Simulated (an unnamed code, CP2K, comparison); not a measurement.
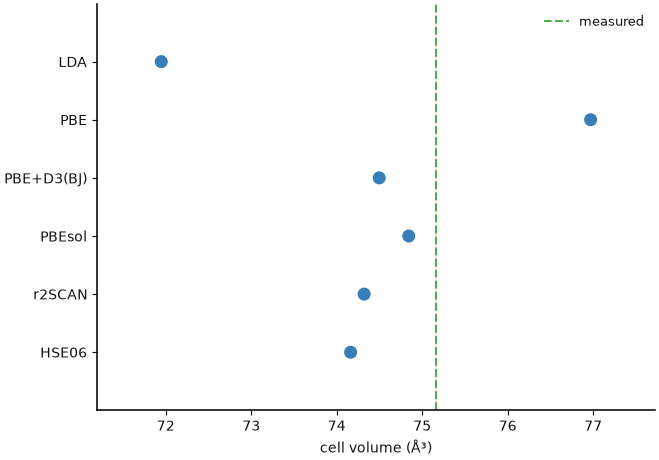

The plot gives the computed volume of the conventional cell by several levels of theory beside the measured value for MgO (rock salt), space group Fm-3m (No. 225).

Method: density functional and related methods for the ideal system with static nuclei, beside a published experiment (unnamed code).

The measurement: powder XRD, Rietveld refinement; 96% commercial powder.

Settings: LDA: 420 eV, k mesh 10×10×10, own relaxed cell; PBE: 420 eV, k mesh 10×10×10, own relaxed cell; PBE+D3(BJ): 420 eV, k mesh 10×10×10, own relaxed cell; PBEsol: 420 eV, k mesh 12×12×12, own relaxed cell; r2SCAN: 500 eV, k mesh 10×10×10, own relaxed cell; HSE06: 420 eV, k mesh 6×6×6, own relaxed cell.

> What is the measured value?

The measured value is 75.16 ± 0.01 Å³.

> Which level comes nearest, and how far is each from the measurement?

Nearest: PBEsol. From nearest to farthest: PBEsol 74.84 (−0.4 %); PBE+D3(BJ) 74.50 (−0.9 %); r2SCAN 74.32 (−1.1 %); HSE06 74.16 (−1.3 %); PBE 76.97 (+2.4 %); LDA 71.95 (−4.3 %) (values in Å³).

Caveats: about the measurement: 96% commercial powder containing about 2.2 wt% CaCO3 second phase; modest Rietveld fit quality; about the measurement and the calculation: same conventional cubic cell volume with four formula units; static nuclei in the computation; runs made as convergence tests (coarser mesh, lower cutoff, thinner slab) are left out here.

Notes kept with the whole set of runs made for this paper; some concern runs or levels that aren't shown here:
- Levels with a program named in square brackets are cheap methods (force fields, semi-empirical and tight-binding models, small bases), run as shipped; force fields were fitted by their makers to measured properties of such substances, so their agreement is no prediction.
- The PBE, cutoff lowered to 240 eV run 'relax cell and atoms' ended as not converged.
- The levels marked 'coarse k mesh' or 'cutoff lowered' are unconverged on purpose, to show what the saving costs.
- The runs used are flagged as follows: the settings of the expansion run are coarse (PBEsol expansion on 12×12×12).
- A check of the database entry that serves as start cell says: about 0.1 % long. It is no reference to that extent; relaxed levels don't depend on it.
- Finished on this crystal but giving none of the quantities compared: G0W0 on PBE, dielectric-dependent PBE0, LC-wPBE, r2SCANh, Hartree-Fock.

The computed values:

```
    source  cell volume (Å³)
       LDA             71.95
       PBE             76.97
PBE+D3(BJ)             74.50
    PBEsol             74.84
    r2SCAN             74.32
     HSE06             74.16
  measured             75.16
```

Run times: 22 of the runs behind this took 0.45 s to 13 min of wall time each (median 1.8 s), on 1 to 4 threads of various Arm Neoverse and Intel Xeon processors (where recorded). Among them: LDA single point in the unnamed code (2 atoms), 0.45 s on one thread; PBE single point in the unnamed code (7 runs, 2 atoms), 0.67 to 0.96 s each on 1 to 2 threads; PBE cell relaxation in the unnamed code (3 runs, 2 atoms), 0.94 to 3 s each on one thread; HSE06 cell relaxation in the unnamed code (2 atoms), 3.8 s on 4 threads; PBE+D3(BJ) cell relaxation in the unnamed code (2 atoms), 6 s on one thread; PBEsol phonon run in the unnamed code, 13 min on 4 threads. The times give a sense of scale, and aren't a controlled comparison. Some hosts were shared, and the unnamed code was a development build.
